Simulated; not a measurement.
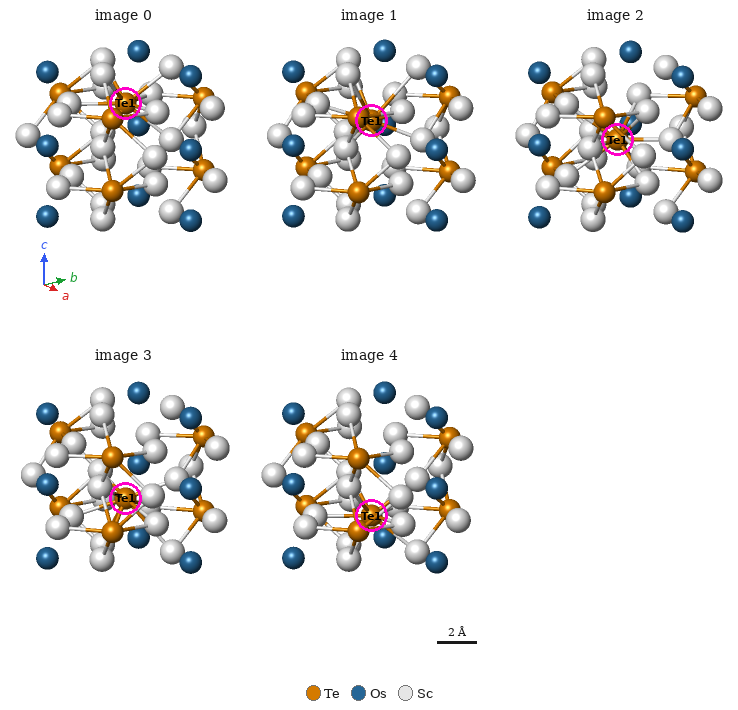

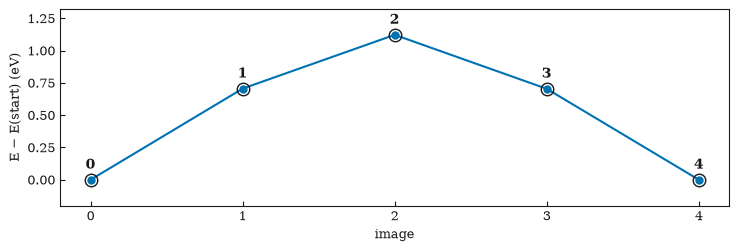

A search for the minimum-energy path of a defect cell of composition Sc$_{12}$Te$_{3}$Os$_{2}$ with a Te vacancy (17 atoms in the cell) by the nudged elastic band. Images are numbered from 0 (start) to 4 (end). A ball-and-stick model of the atoms within 6.1 Å of the middle of the path, seen slightly off an axis. The moving atom is ringed, with any periodic copies. Bonds to atoms that aren't drawn are left out.

Level of theory: DFT, PAW plane waves, PBE. Run with plane-wave cutoff 420 eV; k-point mesh 2 × 2 × 2; cold smearing 0.15 eV; 3 movable images; climbing image; force threshold 0.05 eV/Å; iteration limit 40.

### Read off the barrier and say what moves.

The barrier is about 1.12 eV in both directions, with image 2 at the top; the ends have the same energy. It is a vacancy jump: a nearby atom moves into the empty site and leaves its own site empty. A Te atom travels furthest, 3.86 Å from end to end, along −c, on a straight line. At the highest image its nearest neighbour (Sc) is 2.82 Å away, against 2.98 Å at the start, and the surrounding atoms stand up to 0.42 Å off the mean of their end positions. The band converged in 5 iterations, with a climbing image at the top.

Limits of the set-up: the periodic images lie only 7.6 Å apart, so the values are limited by the cell's size.

The run took 96 s on 4 threads of Intel(R) Xeon(R) 6975P-C (Granite Rapids), with other jobs on the host, peak memory 2.4 GiB.
